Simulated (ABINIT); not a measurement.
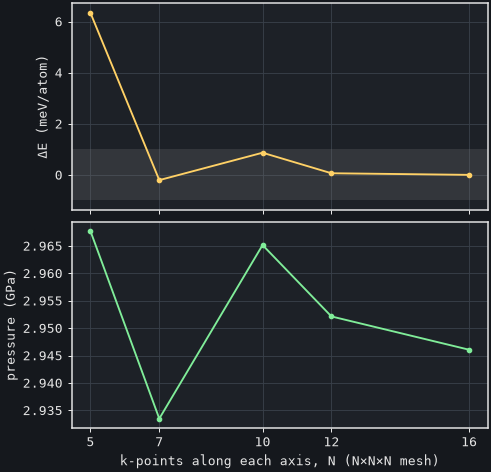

One cell, run at 5 values of the k-point mesh.
- system: Si₂W (I4/mmm, 3 atoms in the cell)
- method: Kohn-Sham DFT of a periodic cell, PBE, JTH PAW PBE v2.0 in ABINIT 10.8.3; cutoff 435.38 eV, Fermi–Dirac smearing of 0.05 eV
ΔE is the free energy less its value at the densest setting, 16×16×16.
Dashed lines or grey bands mark the tolerance: 1 meV/atom.

Q: What is enough for the free energy to 1 meV/atom?

A: The free energy is within 1 meV/atom of the densest setting's value from 7×7×7 on. It is off by +6.3 meV/atom at 5×5×5. The system is metallic at this level.

Q: And the pressure, to 0.1 GPa?

A: The pressure is within 0.1 GPa of the densest setting's value at every setting shown, 5×5×5 included. The largest deviation is 0.02 GPa.

Run times: 5 timed runs behind this (PBE single point; inputs of 3 atoms) needed 30 s to 6.5 min of wall time each (median 1.7 min), on one thread of Arm Neoverse V1. Launch command: `abinit run.abi > log 2>&1`. The hosts were shared, so the times are rough.
